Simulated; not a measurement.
**Run report: Ta₄HCN₄, geometry relaxation (part 1 of 3)**

System: Ta₄HCN₄ (slab, 10 atoms in the cell).
Method: DFT PBEsol, scalar-relativistic, plane waves, PAW, no spin polarisation.

The structure derives from an entry of the Crystallography Open Database. The input holds or restrains some coordinates. It belongs to a series of runs on one base structure; here: CH put at a hollow Ta-N site. Figures and captions count atoms from 1; the log counts them from 0 in places.

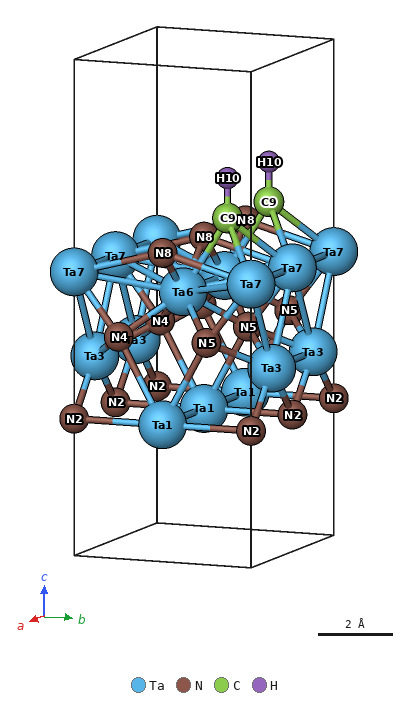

The input geometry (ball-and-stick view of the 2 × 1 repeat of the cell, with the vacuum cut short, seen slightly off an axis; atoms are numbered from 1 in the order of the input). An atom can appear more than once, as a periodic image.

**Summary**

```json
{"quantity": "outcome", "value": "converged under the restraints of the input"}
{"quantity": "electrons treated", "value": "77"}
{"quantity": "free energy", "value": "−41004.4481 eV"}
{"quantity": "work function, top face", "value": "5.16 eV"}
{"quantity": "work function, bottom face", "value": "4.29 eV"}
{"quantity": "Fermi energy", "value": "1.210 eV"}
{"quantity": "gap on the k-point mesh", "value": "none (metallic)"}
{"quantity": "final volume", "value": "371.91 Å³"}
{"quantity": "work function (upper face)", "value": "5.16 eV"}
{"quantity": "largest force (length of the vector) at the end, held atoms and coordinates included", "value": "3.027 eV/Å"}
{"quantity": "hardware", "value": "2 threads of Arm Neoverse V1, 24 GiB of memory available, shared host"}
{"quantity": "wall time", "value": "6.9 min (CPU time 14 min)"}
{"quantity": "peak memory", "value": "0.8 GiB"}
```

**Remarks**

Warnings of the run: the exchange-correlation potential is rough where the density is thin. Spin–orbit coupling is left out, which matters for Ta. The cell holds an odd number of electrons but the run has no spin polarisation.

**Input**
```yaml
crystal:
  lattice:
    - [2.9035873913, 0.0, 0.0]
    - [0.0, 5.2050894136, 0.0]
    - [0.0, 0.0, 24.6077396612]
  atoms:
    - { symbol: Ta, position: [0.0, 0.5, 0.3454197792] }
    - { symbol: "N", position: [0.0, 0.0, 0.3454197792] }
    - { symbol: Ta, position: [0.5, 0.0, 0.4064810513] }
    - { symbol: "N", position: [0.0, 0.2521432737, 0.4403333727] }
    - { symbol: "N", position: [0.0, 0.7478567263, 0.4403333727] }
    - { symbol: Ta, position: [0.5, 0.5, 0.484956818] }
    - { symbol: Ta, position: [0.0, 0.0, 0.5095012766] }
    - { symbol: "N", position: [0.0, 0.5, 0.5376042932] }
    - { symbol: C, position: [0.5, 0.75, 0.5709271425] }
    - { symbol: H, position: [0.5, 0.75, 0.6156285257] }
basis:
  ecutwfc: 420
kpoints:
  mp_grid: { grid: [10, 6, 1] }
hamiltonian:
  xc: pbesol
scf:
  occupations: { method: gaussian, width: 0.1 }
output:
  forces: true
  eigenvalues: true
  write_density: true
  write_potential: true
  elf: true
  volumetric_format: npy
relax:
  adjacent_minimum: "off"
  f_tol: 0.03
  max_steps: 70
  constraints: [{ sites: [0, 1, 2] }]
efield:
  axis: 3
  dipole_correction: true
  ramp_width: 0.04
```

Command:
```bash
dft run input.yaml --threads 2 --pin off --max-ram 5120MiB --backend cpu --events-out ev --progress --plain --runs-dir out
```

**Log**
```
Engine: dft, aarch64-unknown-linux-gnu
Pseudopotentials: kind: paw
Pseudopotential: Ta, paw, valence charge 13, recommended cutoff 420 eV (normal), Ta.paw
Pseudopotential: N, paw, valence charge 5, recommended cutoff 420 eV (normal), N.paw
Pseudopotential: C, paw, valence charge 4, recommended cutoff 420 eV (normal), C.paw
Pseudopotential: H, paw, valence charge 1, recommended cutoff 420 eV (normal), H.paw
Functional definition: PBEsol
  exchange = pbesol_x
  correlation = pbesol_c
Crystal: 10 atoms, lattice volume = 371.907 Å³
Basis set: ecut = 420 eV, 7207 PW (Γ), exchange–correlation on 40×72×360 points (8 copies of the dense FFT grid, shifted against one another)
Bands: 49, of which v1, the nominal top of the filled ones, is band 39 counted from 1 (38 counted from 0)
Symmetry: 2 space group operations
Space group: Pm (ITA 6), of the structure as read, at distance tolerance 7.2e-5 Å
k-points: 24 of 60 (time reversal used)
Non-local potential: Ta, projectors of the file, l = 0: 3, l = 1: 2, l = 2: 2, l = 3: 1
Non-local potential: N, projectors of the file, l = 0: 2, l = 1: 2, l = 2: 1
Non-local potential: C, projectors of the file, l = 0: 2, l = 1: 2, l = 2: 1
Non-local potential: H, projectors of the file, l = 0: 2, l = 1: 1
PAW form: soft (Blöchl's): semilocal exchange-correlation on the pseudo side does not see the compensation charge
PAW frozen core: Ta, regenerated for the run's functional, and the local potential with it (the file was generated under x = pbe(κ = 0.804, μ = 0.2195149727645171), c = pbe(β = 0.06672455060314922))
PAW frozen core: N, regenerated for the run's functional, and the local potential with it (the file was generated under x = pbe(κ = 0.804, μ = 0.2195149727645171), c = pbe(β = 0.06672455060314922))
PAW frozen core: C, regenerated for the run's functional, and the local potential with it (the file was generated under x = pbe(κ = 0.804, μ = 0.2195149727645171), c = pbe(β = 0.06672455060314922))
PAW one-centre angular grid: Ta, 590 points (default); XC on 64 Gauss nodes
PAW one-centre angular grid: N, 110 points (default); XC on 64 Gauss nodes
PAW one-centre angular grid: C, 110 points (default); XC on 64 Gauss nodes
PAW one-centre angular grid: H, 110 points (default); XC on 64 Gauss nodes
Initial density: superposition of atomic densities (neutral atoms: chi_scale 0, normalization atom), corrected by the library's trained network
Initial wavefunctions: pseudopotential atomic-orbital guess
Functional: x = pbesol(κ = 0.804, μ = 0.12345679012345678), c = pbesol(β = 0.046)
SCF iter   1: F=—  HF=-40999.699176 eV  |F-HF|=—  |Δ(HF+E_count)|=         —  Δρ=9.43e-3  dr2=4.76e-1  ethr=1.77e-3  p=0.084 e·Å  D=4.07e-2 V/Å  ΔV_dip=-1.00 eV  dr2_dipole=3.40e-3  V_vac-E_F(+/−)=3.75/4.75 eV  ⟨swp⟩=8.8  Hψ=6219  notcnv=0
efield: sawtooth ramp at fractional position 0.9605 (placed from the atoms, in the widest stretch of the axis that holds none; the zero of the levels goes with the place), width 0.0400; the density the first Hamiltonian is built on has a dipole p = 0.084 e·Å; the dipole correction subtracts the counter field D = 4.07e-2 V/Å, which shifts the + side's vacuum level by -1.00 eV against the − side's; the planar-averaged density in the ramp window peaks in size at 3.9e-6 e/Å³
preconditioner: auto → LDOS  [metal: Δε(μ)=0.022 eV  Ē_g=8.156 eV  σ=0.100 eV  W_gap=0.12  n_scr=42 (ndim 8)  ℏωp=12.9 eV  f_vac=0.645  D(μ)=5.01/eV (n_scr^D=26)  β→1.0]
SCF iter   2: F=—  HF=-40999.666327 eV  |F-HF|=—  |Δ(HF+E_count)|=   3.28e-2  Δρ=6.91e-3  dr2=2.80e-1  ethr=6.18e-4  p=0.096 e·Å  D=4.66e-2 V/Å  ΔV_dip=-1.15 eV  dr2_dipole=1.76e-2  V_vac-E_F(+/−)=3.64/4.79 eV  ⟨swp⟩=2.6  Hψ=2079  notcnv=0  defer=93
SCF iter   3: F=—  HF=-40999.628914 eV  |F-HF|=—  |Δ(HF+E_count)|=   3.74e-2  Δρ=1.36e-3  dr2=9.78e-3  ethr=3.63e-4  p=0.091 e·Å  D=4.44e-2 V/Å  ΔV_dip=-1.09 eV  dr2_dipole=1.79e-4  V_vac-E_F(+/−)=3.69/4.78 eV  ⟨swp⟩=2.0  Hψ=1707  notcnv=0  defer=93
SCF iter   4: F=—  HF=-40999.627905 eV  |F-HF|=—  |Δ(HF+E_count)|=   1.01e-3  Δρ=3.67e-4  dr2=6.34e-4  ethr=1.27e-5  p=0.091 e·Å  D=4.43e-2 V/Å  ΔV_dip=-1.09 eV  dr2_dipole=1.86e-6  V_vac-E_F(+/−)=3.69/4.78 eV  ⟨swp⟩=2.9  Hψ=1746  notcnv=0  defer=88
SCF iter   5: F=—  HF=-40999.627909 eV  |F-HF|=—  |Δ(HF+E_count)|=   3.72e-6  Δρ=1.07e-4  dr2=7.82e-5  ethr=8.23e-7  p=0.091 e·Å  D=4.41e-2 V/Å  ΔV_dip=-1.08 eV  dr2_dipole=2.39e-6  V_vac-E_F(+/−)=3.69/4.77 eV  ⟨swp⟩=2.2  Hψ=1608  notcnv=0  defer=88
SCF iter   6: F=—  HF=-40999.627921 eV  |F-HF|=—  |Δ(HF+E_count)|=   1.24e-5  Δρ=4.55e-5  dr2=2.33e-5  ethr=2.92e-8  p=0.090 e·Å  D=4.40e-2 V/Å  ΔV_dip=-1.08 eV  dr2_dipole=4.87e-6  V_vac-E_F(+/−)=3.69/4.77 eV  ⟨swp⟩=23.7  Hψ=14428  notcnv=0
SCF iter   7: F=-40999.627922 eV  HF=-40999.627926 eV  |F-HF|=3.44e-6  |Δ(HF+E_count)|=   4.87e-6  Δρ=2.41e-5  dr2=5.11e-6  ethr=2.92e-8  p=0.090 e·Å  D=4.40e-2 V/Å  ΔV_dip=-1.08 eV  dr2_dipole=4.99e-7  V_vac-E_F(+/−)=3.69/4.77 eV  ⟨swp⟩=15.9  Hψ=11183  notcnv=0
SCF 1 converged in 7 iterations: F = -40999.627922 eV  dr2 = 5.11e-6
  greatest PAW one-centre occupation: 1.000 electrons in one spin orbital (limit 2), on the Ta atom at site 2 (counted from 0), in its partial waves of l = 0
relax step   1: F+E_penalty+E_count = -40999.62792246 eV  Δ(F+E_penalty+E_count) = +0.000e0 eV  max|allowed force component| = 3.683e0 eV/Å  Δτ_max = 0.0000 Å  (7 SCF iters, dr2 threshold 2.25e-5 eV, accepted)
Initial density: handed on by an earlier stage of this run
Initial wavefunctions: those handed on with the density
SCF iter   1: F=—  HF=-41001.072816 eV  |F-HF|=—  |Δ(HF+E_count)|=         —  Δρ=1.55e-2  dr2=8.14e0  ethr=3.10e-3  p=0.090 e·Å  D=4.40e-2 V/Å  ΔV_dip=-1.08 eV  dr2_dipole=2.52e0  V_vac-E_F(+/−)=3.89/4.97 eV  ⟨swp⟩=4.7  Hψ=2640  notcnv=0  defer=85
efield: sawtooth ramp at fractional position 0.9605 (handed on by an earlier solve), width 0.0400; the density the first Hamiltonian is built on has a dipole p = 0.090 e·Å; the dipole correction subtracts the counter field D = 4.40e-2 V/Å, which shifts the + side's vacuum level by -1.08 eV against the − side's; the planar-averaged density in the ramp window peaks in size at 2.4e-6 e/Å³
preconditioner: auto → LDOS  [metal: Δε(μ)=0.038 eV  Ē_g=8.196 eV  σ=0.100 eV  W_gap=0.21  n_scr=42 (ndim 8)  ℏωp=12.9 eV  f_vac=0.645  D(μ)=3.91/eV (n_scr^D=20)  β→1.0]
SCF iter   2: F=—  HF=-41001.043365 eV  |F-HF|=—  |Δ(HF+E_count)|=   2.95e-2  Δρ=1.48e-2  dr2=7.06e0  ethr=3.10e-3  p=0.003 e·Å  D=1.52e-3 V/Å  ΔV_dip=-0.04 eV  dr2_dipole=2.04e0  V_vac-E_F(+/−)=4.55/4.59 eV  ⟨swp⟩=2.9  Hψ=2005  notcnv=0  defer=89
SCF iter   3: F=—  HF=-41000.796988 eV  |F-HF|=—  |Δ(HF+E_count)|=   2.46e-1  Δρ=1.52e-3  dr2=8.45e-3  ethr=3.10e-3  p=0.040 e·Å  D=1.93e-2 V/Å  ΔV_dip=-0.47 eV  dr2_dipole=5.77e-6  V_vac-E_F(+/−)=4.29/4.77 eV  ⟨swp⟩=2.1  Hψ=1453  notcnv=0  defer=88
SCF iter   4: F=—  HF=-41000.794497 eV  |F-HF|=—  |Δ(HF+E_count)|=   2.49e-3  Δρ=5.82e-4  dr2=7.69e-3  ethr=1.10e-5  p=0.037 e·Å  D=1.81e-2 V/Å  ΔV_dip=-0.45 eV  dr2_dipole=1.95e-3  V_vac-E_F(+/−)=4.29/4.74 eV  ⟨swp⟩=3.0  Hψ=2338  notcnv=0  defer=90
SCF iter   5: F=—  HF=-41000.794395 eV  |F-HF|=—  |Δ(HF+E_count)|=   1.02e-4  Δρ=2.30e-4  dr2=3.21e-4  ethr=9.99e-6  p=0.034 e·Å  D=1.63e-2 V/Å  ΔV_dip=-0.40 eV  dr2_dipole=1.88e-5  V_vac-E_F(+/−)=4.32/4.72 eV  ⟨swp⟩=1.4  Hψ=1134  notcnv=0  defer=90
SCF iter   6: F=—  HF=-41000.794459 eV  |F-HF|=—  |Δ(HF+E_count)|=   6.49e-5  Δρ=7.87e-5  dr2=1.22e-4  ethr=4.17e-7  p=0.033 e·Å  D=1.59e-2 V/Å  ΔV_dip=-0.39 eV  dr2_dipole=2.44e-5  V_vac-E_F(+/−)=4.32/4.71 eV  ⟨swp⟩=2.0  Hψ=1559  notcnv=0  defer=90
SCF iter   7: F=-41000.794470 eV  HF=-41000.794470 eV  |F-HF|=5.98e-7  |Δ(HF+E_count)|=   1.04e-5  Δρ=2.81e-5  dr2=4.96e-6  ethr=1.30e-7  p=0.032 e·Å  D=1.58e-2 V/Å  ΔV_dip=-0.39 eV  dr2_dipole=5.09e-8  V_vac-E_F(+/−)=4.32/4.71 eV  ⟨swp⟩=25.9  Hψ=13652  notcnv=0
SCF 2 converged in 7 iterations: F = -41000.794470 eV  dr2 = 4.96e-6
relax step   2: F+E_penalty+E_count = -41000.79447047 eV  Δ(F+E_penalty+E_count) = -1.167e0 eV  max|allowed force component| = 2.338e0 eV/Å  Δτ_max = 0.1948 Å  (7 SCF iters, dr2 threshold 1.00e-4 eV, accepted)
[... from here on the SCF iterations and repeated set-up lines of each step are left out, up to the last step ...]
SCF 3 converged in 9 iterations: F = -41001.797757 eV  dr2 = 4.15e-5
relax step   3: F+E_penalty+E_count = -41001.79775669 eV  Δ(F+E_penalty+E_count) = -1.003e0 eV  max|allowed force component| = 2.395e0 eV/Å  Δτ_max = 0.1994 Å  (9 SCF iters, dr2 threshold 1.00e-4 eV, accepted)
SCF 4 converged in 7 iterations: F = -41002.691745 eV  dr2 = 6.49e-5
relax step   4: F+E_penalty+E_count = -41002.69174513 eV  Δ(F+E_penalty+E_count) = -8.940e-1 eV  max|allowed force component| = 2.117e0 eV/Å  Δτ_max = 0.1956 Å  (7 SCF iters, dr2 threshold 1.00e-4 eV, accepted)
SCF 5 converged in 7 iterations: F = -41003.317873 eV  dr2 = 7.42e-6
relax step   5: F+E_penalty+E_count = -41003.31787292 eV  Δ(F+E_penalty+E_count) = -6.261e-1 eV  max|allowed force component| = 1.508e0 eV/Å  Δτ_max = 0.1917 Å  (7 SCF iters, dr2 threshold 1.00e-4 eV, accepted)
SCF 6 converged in 6 iterations: F = -41003.783571 eV  dr2 = 2.41e-5
relax step   6: F+E_penalty+E_count = -41003.78357062 eV  Δ(F+E_penalty+E_count) = -4.657e-1 eV  max|allowed force component| = 8.682e-1 eV/Å  Δτ_max = 0.1949 Å  (6 SCF iters, dr2 threshold 1.00e-4 eV, accepted)
SCF 7 converged in 7 iterations: F = -41004.143278 eV  dr2 = 1.19e-5
relax step   7: F+E_penalty+E_count = -41004.14327840 eV  Δ(F+E_penalty+E_count) = -3.597e-1 eV  max|allowed force component| = 8.099e-1 eV/Å  Δτ_max = 0.1952 Å  (7 SCF iters, dr2 threshold 1.00e-4 eV, accepted)
SCF 8 converged in 7 iterations: F = -41004.205885 eV  dr2 = 2.58e-5
relax step   8: F+E_penalty+E_count = -41004.20588461 eV  Δ(F+E_penalty+E_count) = -6.261e-2 eV  max|allowed force component| = 1.658e0 eV/Å  Δτ_max = 0.1949 Å  (7 SCF iters, dr2 threshold 1.00e-4 eV, accepted)
SCF 9 converged in 6 iterations: F = -41004.343762 eV  dr2 = 1.64e-5
relax step   9: F+E_penalty+E_count = -41004.34376166 eV  Δ(F+E_penalty+E_count) = -1.379e-1 eV  max|allowed force component| = 8.548e-1 eV/Å  Δτ_max = 0.1111 Å  (6 SCF iters, dr2 threshold 1.00e-4 eV, accepted)
SCF 10 converged in 6 iterations: F = -41004.408528 eV  dr2 = 1.27e-5
relax step  10: F+E_penalty+E_count = -41004.40852831 eV  Δ(F+E_penalty+E_count) = -6.477e-2 eV  max|allowed force component| = 9.108e-1 eV/Å  Δτ_max = 0.1951 Å  (6 SCF iters, dr2 threshold 1.00e-4 eV, accepted)
SCF 11 converged in 4 iterations: F = -41004.435043 eV  dr2 = 2.64e-5
relax step  11: F+E_penalty+E_count = -41004.43504256 eV  Δ(F+E_penalty+E_count) = -2.651e-2 eV  max|allowed force component| = 3.379e-1 eV/Å  Δτ_max = 0.0924 Å  (4 SCF iters, dr2 threshold 1.00e-4 eV, accepted)
SCF 12 converged in 6 iterations: F = -41004.445970 eV  dr2 = 9.01e-7
relax step  12: F+E_penalty+E_count = -41004.44597016 eV  Δ(F+E_penalty+E_count) = -1.093e-2 eV  max|allowed force component| = 1.225e-1 eV/Å  Δτ_max = 0.1261 Å  (6 SCF iters, dr2 threshold 1.57e-5 eV, accepted)
SCF 13 converged in 8 iterations: F = -41004.447601 eV  dr2 = 1.17e-8
relax step  13: F+E_penalty+E_count = -41004.44760055 eV  Δ(F+E_penalty+E_count) = -1.630e-3 eV  max|allowed force component| = 8.612e-2 eV/Å  Δτ_max = 0.0443 Å  (8 SCF iters, dr2 threshold 1.97e-6 eV, accepted)
SCF 14 converged in 5 iterations: F = -41004.448105 eV  dr2 = 1.77e-7
relax step  14: F+E_penalty+E_count = -41004.44810473 eV  Δ(F+E_penalty+E_count) = -5.042e-4 eV  max|allowed force component| = 2.559e-2 eV/Å  Δτ_max = 0.0077 Å  (5 SCF iters, dr2 threshold 9.75e-7 eV, accepted)
iter 1 solved again at ethr=2.35e-10 eV; its pass at ethr=3.10e-3 eV (dr2=1.81e-7 eV) is discarded
SCF iter   1: F=—  HF=-41004.448020 eV  |F-HF|=—  |Δ(HF+E_count)|=         —  Δρ=4.78e-6  dr2=1.80e-7  ethr=2.35e-10  p=-0.072 e·Å  D=-3.52e-2 V/Å  ΔV_dip=0.87 eV  dr2_dipole=4.10e-8  V_vac-E_F(+/−)=5.16/4.30 eV  ⟨swp⟩=1.0  Hψ=2928  notcnv=0
efield: sawtooth ramp at fractional position 0.9605 (handed on by an earlier solve), width 0.0400; the density the first Hamiltonian is built on has a dipole p = -0.072 e·Å; the dipole correction subtracts the counter field D = -3.52e-2 V/Å, which shifts the + side's vacuum level by +0.87 eV against the − side's; the planar-averaged density in the ramp window peaks in size at 1.6e-6 e/Å³
preconditioner: auto → LDOS  [insulator: Δε(μ)=0.124 eV  Ē_g=8.365 eV  σ=0.100 eV  W_gap=0.62  n_scr=42 (ndim 8)  ℏωp=12.9 eV  f_vac=0.640  D(μ)=3.06/eV (n_scr^D=10)  ε∞_Penn≈3.4  β→1.0]
SCF iter   2: F=-41004.448105 eV  HF=-41004.448105 eV  |F-HF|=4.49e-8  |Δ(HF+E_count)|=   8.49e-5  Δρ=4.26e-6  dr2=9.34e-8  ethr=1.30e-10  p=-0.072 e·Å  D=-3.52e-2 V/Å  ΔV_dip=0.87 eV  dr2_dipole=3.05e-9  V_vac-E_F(+/−)=5.16/4.30 eV  ⟨swp⟩=10.0  Hψ=9503  notcnv=0
SCF 15 converged in 2 iterations: F = -41004.448105 eV  dr2 = 9.34e-8
relax step  15: F+E_penalty+E_count = -41004.44810483 eV  Δ(F+E_penalty+E_count) = -9.258e-8 eV  max|allowed force component| = 2.577e-2 eV/Å  Δτ_max = 0.0000 Å  (2 SCF iters, accepted)
```
